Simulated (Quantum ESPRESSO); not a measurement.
## Run report: LiMg, projected density-of-states run (part 3 of 3)

Continued. System: LiMg (4 atoms in the cell). Method: Kohn-Sham DFT of a periodic cell, optB86b-vdW, JTH 2.0 LDA, no spin polarisation (Quantum ESPRESSO 7.5); cutoff 489.81 eV, 7×5×5 k-mesh, fermi-dirac of 0.05 eV. The structure derives from a Materials Project entry.

Geometry of the input (Å; fractional positions):
```
-3.4492  0.0000  0.0000
0.0000  0.0000  4.8884
0.0000  4.9239  0.0000
Li 0.5016  0.0039  0.4985
Li 0.9984  0.9961  0.0015
Mg 0.0014  0.4996  0.4958
Mg 0.4986  0.5004  0.0042
```

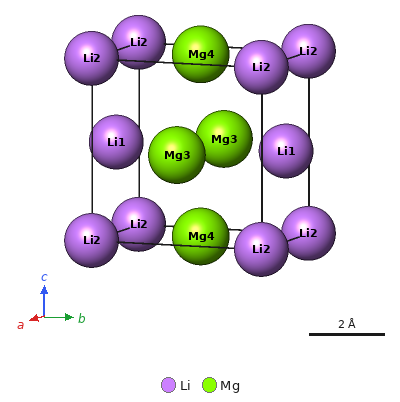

Fig. 1: The structure (spheres-only view of the cell of the calculation, seen slightly off an axis; atoms are numbered from 1 in the order of the input). An atom can appear more than once, as a periodic image.

Output, continued
```
          k =-0.1429-0.1401-0.2822 (  2042 PWs)   bands (ev):

   -71.7634 -71.7601 -42.3474 -42.3366 -38.7296 -38.7193 -38.7191 -38.7149
   -38.7097 -38.6960  -0.7765   1.6053   2.7694   4.5094   7.2176   7.8547
     9.0072   9.9263   9.9632  11.3177

          k = 0.1429-0.1401 0.2822 (  2042 PWs)   bands (ev):

   -71.7634 -71.7601 -42.3474 -42.3366 -38.7297 -38.7191 -38.7191 -38.7149
   -38.7098 -38.6960  -0.7765   1.6053   2.7694   4.5093   7.2176   7.8549
     9.0070   9.9232   9.9665  11.3175

          k = 0.1429 0.2802-0.2822 (  2047 PWs)   bands (ev):

   -71.7625 -71.7610 -42.3442 -42.3399 -38.7246 -38.7179 -38.7177 -38.7161
   -38.7103 -38.7023  -0.0500   1.1480   2.1918   3.1715   8.4304   9.4806
     9.6363  10.5152  10.6209  11.2352

          k =-0.1429-0.2802-0.2822 (  2047 PWs)   bands (ev):

   -71.7625 -71.7610 -42.3442 -42.3399 -38.7246 -38.7179 -38.7177 -38.7161
   -38.7103 -38.7023  -0.0500   1.1479   2.1917   3.1716   8.4301   9.4907
     9.6255  10.5142  10.6229  11.2359

          k = 0.1429-0.2802 0.2822 (  2047 PWs)   bands (ev):

   -71.7625 -71.7610 -42.3442 -42.3399 -38.7248 -38.7179 -38.7174 -38.7161
   -38.7105 -38.7022  -0.0500   1.1479   2.1918   3.1715   8.4305   9.4828
     9.6342  10.5117  10.6240  11.2335

          k = 0.2857 0.1401 0.0000 (  2053 PWs)   bands (ev):

   -71.7628 -71.7605 -42.3452 -42.3377 -38.7298 -38.7186 -38.7183 -38.7153
   -38.7138 -38.6982  -0.5633   2.7780   4.3183   4.5859   5.9286   7.3733
     8.0317   8.4491   9.2173   9.7864

          k = 0.2857 0.2802 0.0000 (  2044 PWs)   bands (ev):

   -71.7621 -71.7611 -42.3428 -42.3399 -38.7300 -38.7252 -38.7174 -38.7162
   -38.7055 -38.6994   0.1200   1.2490   4.8491   5.2817   5.5439   6.4439
     7.9288   8.3286  10.0633  10.4605

          k =-0.2857 0.0000-0.1411 (  2049 PWs)   bands (ev):

   -71.7631 -71.7602 -42.3461 -42.3367 -38.7253 -38.7232 -38.7187 -38.7150
   -38.7121 -38.6995  -0.6295   3.1605   4.2802   4.4715   5.5507   7.6144
     8.1412   8.3793   9.3093   9.5083

          k = 0.2857 0.1401-0.1411 (  2038 PWs)   bands (ev):

   -71.7628 -71.7605 -42.3451 -42.3375 -38.7298 -38.7184 -38.7183 -38.7151
   -38.7136 -38.6981  -0.3975   2.9730   3.3555   4.4328   6.8118   7.2459
     7.3763   8.8536   8.9261  10.3202

          k =-0.2857-0.1401-0.1411 (  2038 PWs)   bands (ev):

   -71.7628 -71.7605 -42.3451 -42.3375 -38.7298 -38.7185 -38.7183 -38.7151
   -38.7136 -38.6981  -0.3975   2.9731   3.3551   4.4330   6.8118   7.2603
     7.3615   8.8602   8.9193  10.3207

          k = 0.2857-0.1401 0.1411 (  2038 PWs)   bands (ev):

   -71.7628 -71.7604 -42.3451 -42.3375 -38.7300 -38.7183 -38.7180 -38.7151
   -38.7139 -38.6981  -0.3975   2.9729   3.3555   4.4329   6.8117   7.2477
     7.3749   8.8576   8.9213  10.3204

          k = 0.2857 0.2802-0.1411 (  2041 PWs)   bands (ev):

   -71.7621 -71.7611 -42.3428 -42.3398 -38.7301 -38.7252 -38.7173 -38.7160
   -38.7054 -38.6994   0.2928   1.4318   3.9099   4.5393   5.9077   6.4625
     8.6064   8.7953  10.1399  10.5035

          k =-0.2857-0.2802-0.1411 (  2041 PWs)   bands (ev):

   -71.7621 -71.7611 -42.3428 -42.3398 -38.7301 -38.7252 -38.7173 -38.7160
   -38.7054 -38.6994   0.2928   1.4317   3.9097   4.5398   5.9072   6.4629
     8.6050   8.7958  10.1410  10.5045

          k = 0.2857-0.2802 0.1411 (  2041 PWs)   bands (ev):

   -71.7621 -71.7611 -42.3428 -42.3398 -38.7302 -38.7251 -38.7174 -38.7160
   -38.7055 -38.6994   0.2928   1.4317   3.9099   4.5395   5.9075   6.4624
     8.6067   8.7944  10.1402  10.5051

          k =-0.2857 0.0000-0.2822 (  2037 PWs)   bands (ev):

   -71.7631 -71.7602 -42.3460 -42.3366 -38.7251 -38.7231 -38.7186 -38.7149
   -38.7122 -38.6995  -0.2617   2.0051   4.6711   5.1080   5.6338   6.5636
     7.0383   9.1111  10.0673  10.1325

          k = 0.2857 0.1401-0.2822 (  2039 PWs)   bands (ev):

   -71.7628 -71.7604 -42.3451 -42.3375 -38.7299 -38.7184 -38.7182 -38.7152
   -38.7135 -38.6981  -0.0208   2.1920   3.4418   4.6329   5.5900   6.8970
     8.5532   8.6025   9.9647  10.1444

          k =-0.2857-0.1401-0.2822 (  2039 PWs)   bands (ev):

   -71.7628 -71.7604 -42.3451 -42.3375 -38.7299 -38.7184 -38.7182 -38.7152
   -38.7135 -38.6981  -0.0208   2.1920   3.4416   4.6334   5.5896   6.8975
     8.5421   8.6134   9.9648  10.1441

          k = 0.2857-0.1401 0.2822 (  2039 PWs)   bands (ev):

   -71.7628 -71.7604 -42.3451 -42.3375 -38.7300 -38.7182 -38.7180 -38.7153
   -38.7138 -38.6981  -0.0208   2.1920   3.4417   4.6331   5.5899   6.8971
     8.5632   8.5926   9.9646  10.1436

          k = 0.2857 0.2802-0.2822 (  2052 PWs)   bands (ev):

   -71.7621 -71.7611 -42.3429 -42.3400 -38.7301 -38.7253 -38.7175 -38.7162
   -38.7055 -38.6994   0.6949   1.8711   2.7491   3.6515   5.9983   7.0826
     7.7116   8.7205  11.0911  11.5686

          k =-0.2857-0.2802-0.2822 (  2052 PWs)   bands (ev):

   -71.7621 -71.7611 -42.3429 -42.3400 -38.7301 -38.7253 -38.7175 -38.7162
   -38.7055 -38.6994   0.6949   1.8711   2.7491   3.6518   5.9980   7.0832
     7.7111   8.7205  11.0931  11.5647

          k = 0.2857-0.2802 0.2822 (  2052 PWs)   bands (ev):

   -71.7621 -71.7611 -42.3429 -42.3400 -38.7302 -38.7251 -38.7175 -38.7162
   -38.7055 -38.6994   0.6949   1.8711   2.7492   3.6516   5.9982   7.0826
     7.7116   8.7205  11.0906  11.5686

          k = 0.4286 0.1401 0.0000 (  2050 PWs)   bands (ev):

   -71.7619 -71.7611 -42.3421 -42.3397 -38.7287 -38.7245 -38.7170 -38.7162
   -38.7087 -38.7026   0.6192   2.2363   3.9268   5.2671   5.7958   7.4598
     7.6953   7.8243   9.3783   9.9332

          k = 0.4286 0.2802 0.0000 (  2040 PWs)   bands (ev):

   -71.7617 -71.7613 -42.3413 -42.3404 -38.7328 -38.7310 -38.7167 -38.7164
   -38.7014 -38.6991   1.2778   2.3092   2.9937   3.9525   6.4782   7.5172
     8.1822   8.4123   8.5850   9.4502

          k =-0.4286 0.0000-0.1411 (  2046 PWs)   bands (ev):

   -71.7620 -71.7610 -42.3425 -42.3392 -38.7223 -38.7197 -38.7173 -38.7159
   -38.7152 -38.7072   0.5718   2.2202   4.1860   5.3675   5.6711   7.3498
     7.5660   7.8955   9.3690   9.9433

          k = 0.4286 0.1401-0.1411 (  2041 PWs)   bands (ev):

   -71.7619 -71.7611 -42.3422 -42.3394 -38.7286 -38.7245 -38.7171 -38.7159
   -38.7086 -38.7027   0.7964   2.4259   4.0293   4.2645   6.0713   6.1893
     7.9206   8.7361   8.9183   9.8733

          k =-0.4286-0.1401-0.1411 (  2041 PWs)   bands (ev):

   -71.7619 -71.7611 -42.3422 -42.3394 -38.7286 -38.7245 -38.7171 -38.7159
   -38.7086 -38.7027   0.7964   2.4259   4.0294   4.2640   6.0750   6.1862
     7.9211   8.7365   8.9172   9.8732

          k = 0.4286-0.1401 0.1411 (  2041 PWs)   bands (ev):

   -71.7619 -71.7611 -42.3422 -42.3394 -38.7287 -38.7244 -38.7171 -38.7159
   -38.7086 -38.7026   0.7964   2.4259   4.0291   4.2648   6.0712   6.1893
     7.9207   8.7363   8.9178   9.8730

          k = 0.4286 0.2802-0.1411 (  2039 PWs)   bands (ev):

   -71.7617 -71.7613 -42.3414 -42.3402 -38.7327 -38.7311 -38.7167 -38.7162
   -38.7013 -38.6992   1.4623   2.5289   3.0870   3.9270   5.5882   6.2856
     7.0931   7.9218  10.2367  10.8143

          k =-0.4286-0.2802-0.1411 (  2039 PWs)   bands (ev):

   -71.7617 -71.7613 -42.3414 -42.3402 -38.7327 -38.7311 -38.7167 -38.7162
   -38.7013 -38.6992   1.4624   2.5288   3.0871   3.9269   5.5883   6.2855
     7.0932   7.9217  10.2369  10.8137

          k = 0.4286-0.2802 0.1411 (  2039 PWs)   bands (ev):

   -71.7617 -71.7613 -42.3414 -42.3402 -38.7328 -38.7310 -38.7167 -38.7162
   -38.7013 -38.6992   1.4623   2.5288   3.0870   3.9272   5.5880   6.2856
     7.0931   7.9216  10.2368  10.8147

          k =-0.4286 0.0000-0.2822 (  2034 PWs)   bands (ev):

   -71.7620 -71.7610 -42.3424 -42.3391 -38.7224 -38.7196 -38.7171 -38.7158
   -38.7150 -38.7072   0.9825   2.6729   2.9912   4.3248   6.2894   7.7632
     7.8111   7.9505   9.2499   9.5639

          k = 0.4286 0.1401-0.2822 (  2043 PWs)   bands (ev):

   -71.7619 -71.7611 -42.3421 -42.3395 -38.7286 -38.7245 -38.7171 -38.7160
   -38.7087 -38.7026   1.2160   2.8772   3.1420   4.1467   5.1578   6.5304
     6.8930   8.2649   9.5892  11.0366

          k =-0.4286-0.1401-0.2822 (  2043 PWs)   bands (ev):

   -71.7619 -71.7611 -42.3421 -42.3395 -38.7286 -38.7245 -38.7171 -38.7160
   -38.7087 -38.7026   1.2160   2.8770   3.1424   4.1462   5.1583   6.5304
     6.8929   8.2653   9.5888  11.0370

          k = 0.4286-0.1401 0.2822 (  2043 PWs)   bands (ev):

   -71.7619 -71.7611 -42.3421 -42.3395 -38.7287 -38.7243 -38.7171 -38.7160
   -38.7088 -38.7026   1.2160   2.8769   3.1424   4.1466   5.1579   6.5305
     6.8930   8.2652   9.5886  11.0358

          k = 0.4286 0.2802-0.2822 (  2055 PWs)   bands (ev):

   -71.7617 -71.7613 -42.3415 -42.3404 -38.7328 -38.7312 -38.7169 -38.7165
   -38.7014 -38.6993   1.9037   2.9629   3.4964   3.5200   4.6502   5.0925
     6.4162   7.0248  12.1704  12.5637

          k =-0.4286-0.2802-0.2822 (  2055 PWs)   bands (ev):

   -71.7617 -71.7613 -42.3415 -42.3404 -38.7328 -38.7312 -38.7169 -38.7165
   -38.7014 -38.6993   1.9037   2.9628   3.4979   3.5186   4.6502   5.0924
     6.4162   7.0248  12.1730  12.5592

          k = 0.4286-0.2802 0.2822 (  2055 PWs)   bands (ev):

   -71.7617 -71.7613 -42.3415 -42.3404 -38.7329 -38.7311 -38.7169 -38.7165
   -38.7014 -38.6993   1.9037   2.9628   3.4935   3.5232   4.6499   5.0925
     6.4162   7.0248  12.1702  12.5635

     the Fermi energy is     4.0561 ev

!    total energy              =    -312.43476524 Ry
     total all-electron energy =      -312.434765 Ry
     estimated scf accuracy    <          4.0E-10 Ry
     smearing contrib. (-TS)   =      -0.00086057 Ry
     internal energy E=F+TS    =    -312.43390468 Ry

     The total energy is F=E-TS. E is the sum of the following terms:
     one-electron contribution =    -258.55472254 Ry
     hartree contribution      =      77.41436727 Ry
     xc contribution           =     -32.85843038 Ry
     ewald contribution        =    -105.11679064 Ry
     one-center paw contrib.   =       6.68167162 Ry

     convergence has been achieved in   8 iterations

     Forces acting on atoms (cartesian axes, Ry/au):

     atom    1 type  1   force =     0.00029817    0.00066982   -0.00167986
     atom    2 type  1   force =    -0.00029817   -0.00066982    0.00167986
     atom    3 type  2   force =     0.00073269    0.00568011    0.00140057
     atom    4 type  2   force =    -0.00073269   -0.00568011   -0.00140057

     Total force =     0.008732     Total SCF correction =     0.000022

     Computing stress (Cartesian axis) and pressure

          total   stress  (Ry/bohr**3)                   (kbar)     P=       -2.85
  -0.00005556   0.00000085   0.00000007           -8.17        0.13        0.01
   0.00000085   0.00000941  -0.00000043            0.13        1.38       -0.06
   0.00000007  -0.00000043  -0.00001191            0.01       -0.06       -1.75

=------------------------------------------------------------------------------=
   JOB DONE.
=------------------------------------------------------------------------------=
```

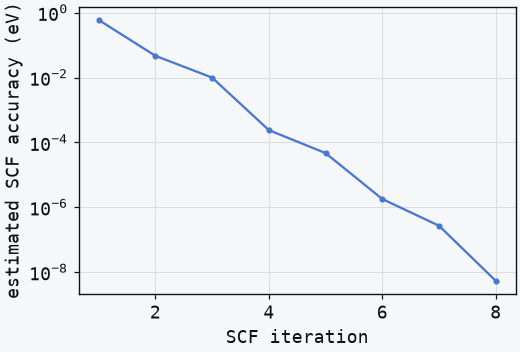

Fig. 2: Convergence of the self-consistent field: estimated SCF accuracy against the iteration. The field takes 8 iterations in all.

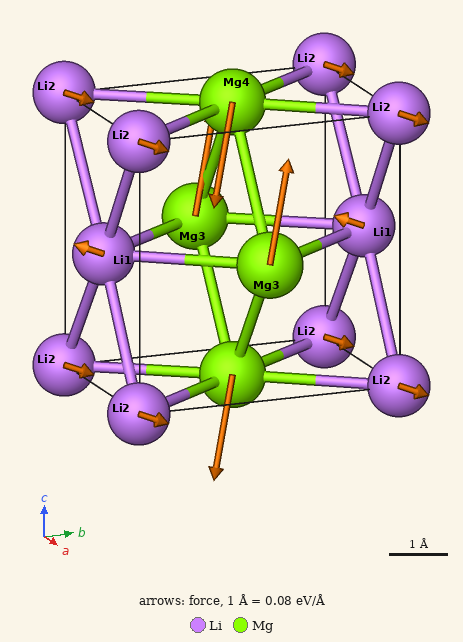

Fig. 3: Forces on the atoms as orange arrows (ball-and-stick view of the cell of the calculation, seen slightly off an axis; atoms are numbered from 1 in the order of the input). The largest act on Mg3, Mg4 (0.15 eV/Å); Li1, Li2 (0.05 eV/Å). The geometry is not a stationary point of this energy.

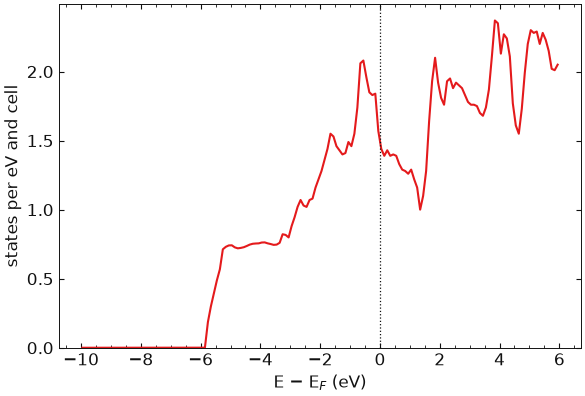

Fig. 4: Density of states from the levels on the mesh of the run, whose fine structure reflects that mesh, with energies from the Fermi level of the run. At the top of the window the curve may fall because the computed bands end.

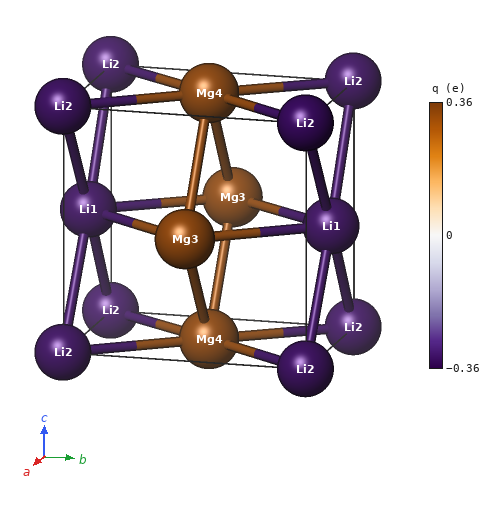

Fig. 5: Löwdin charges, as the colour of each atom (ball-and-stick view of the cell of the calculation, seen slightly off an axis; atoms are numbered from 1 in the order of the input). By element: Li −0.34 and Mg +0.34 e.

Results in brief

- outcome: converged
- space group (tolerance 0.01 Å): P-1 (2)
- electrons treated: 26
- free energy: −4250.8915 eV
- Fermi energy: 4.056 eV
- gap on the k-point mesh: none (metallic)
- pressure: −0.28 GPa
- largest force (length of the vector): 0.152 eV/Å
- hardware: 1 thread of Intel Xeon (Granite Rapids), 16 GiB of memory available, shared host
- wall time: 4.3 min
- peak memory: 0.27 GiB

Further notes kept with the run: potentials made for another functional. Points of doubt noted for this run: potentials made for another functional.
